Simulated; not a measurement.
System: Cd2SeS, space group P3m1 (No. 156), 4 atoms in the cell, relaxed with r2SCAN; a = 4.251 Å, c = 6.929 Å (hexagonal axes). Starting point: PBE, built-in PAW set, no spin polarisation, no spin-orbit coupling, 6×6×2 k mesh, 420 eV cutoff, fixed occupations. Many-body step: G0W0 with empty bands 323, screening cutoff 120 eV and frequency treatment contour deformation.

In PBE the smallest gap over these k points is 0.75 eV, with direct gaps of 0.75 eV at Γ, 2.47 eV at A and 4.00 eV at M.

> What does G0W0 give?

Over the k points that were corrected, the smallest gap goes from 0.75 eV in PBE (direct at Γ) to 1.42 eV in G0W0 (direct at Γ), a change of +0.67 eV (+91 %). Counted from the valence top, the lowest empty level moves by +0.67 eV at Γ, +0.77 eV at A and +0.84 eV at M; over the 9 points that were corrected the shifts run from +0.67 to +0.86 eV: a spread of 0.19 eV on a mean of 0.78 eV, so one scissor shift describes this level only roughly. The top filled level also moves against the valence top, by −0.09 eV at L. The quasiparticle weight (renormalisation factor) lies between 0.72 and 0.76 for the top filled and first empty levels.

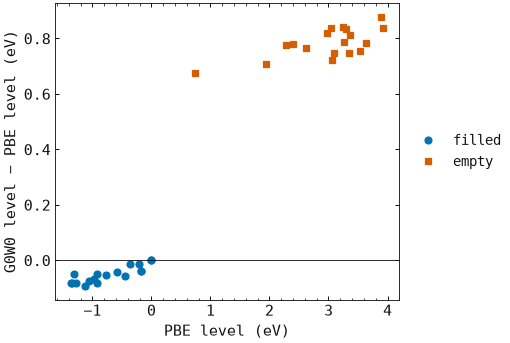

Change of each level from PBE to G0W0 against its PBE energy, both sets counted from their own valence top.

| k point | PBE direct gap (eV) | G0W0 direct gap (eV) |
| --- | --- | --- |
| Γ | 0.75 | 1.42 |
| A | 2.47 | 3.29 |
| M | 4.00 | 4.90 |

The k mesh is coarse (spacing up to 0.45 Å⁻¹), so the values aren't converged. The filled d shell of Cd makes such GW gaps lie low. The GW screening of so narrow a gap isn't settled on this k mesh. Spin-orbit coupling is left out, which matters for Se. The cell comes from a database of computed structures, and whether it is the stable form of this composition wasn't checked. Bands, cutoffs and mesh are finite, so these values aren't at the basis limit.

Run time: the run behind this (4 atoms in its input) needed 11 min of wall time on 2 threads of Arm Neoverse V1, with a peak memory of 1.1 GiB. Command: `dft run input.yaml --threads 2 --pin off --max-ram 2211MiB --backend cpu --events-out ev --progress --plain --runs-dir out`. The host was shared with other jobs. The program was a development build.
